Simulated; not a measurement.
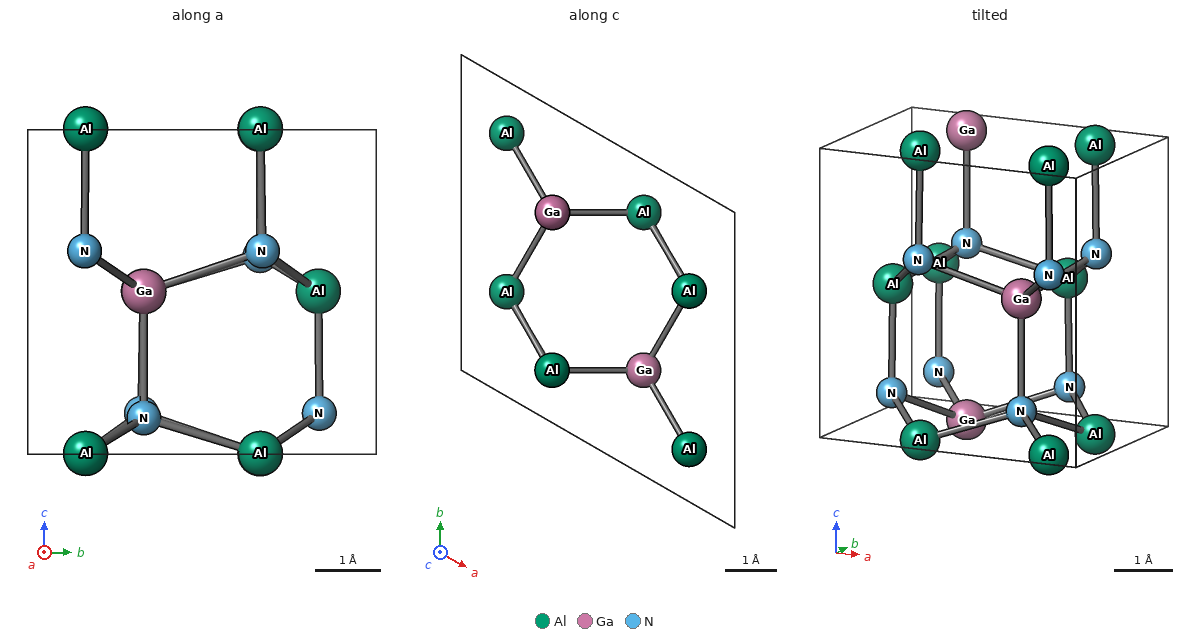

A ball-and-stick rendering, viewed along the a axis, along the c axis and slightly off an axis. The parallelepiped is the conventional unit cell.

**Find the formula by counting the atoms in the cell.**

Al$_{3}$GaN$_{4}$. The cell holds 6 Al, 2 Ga, 8 N, counting shared atoms by their share.

**Which Bravais lattice does it have?**

Primitive hexagonal.

**Space group?**

P6_3mc (No. 186), with Al on 6c, Ga on 2b, N on 6c and N on 2b.

**What is N bonded to?**

Each N has three Al and one Ga in a tetrahedral arrangement (about 1.9 Å to Al, 2.0 Å to Ga).

**Describe the bonded network.**

The bonds build a three-dimensional framework.

Origin of the cell: a structure listed in the Materials Project, with elements exchanged, so it need not be a known form of the compound. A relaxation with DFT r2SCAN, scalar-relativistic, plane waves, PAW gave the geometry drawn.

Run time: the r2SCAN cell relaxation behind this (16 atoms in its input) took 1.9 min (wall time) on 2 threads of Arm Neoverse V2, with a peak memory of 0.87 GiB. The host was shared, so the time is rough. The program was a development build.
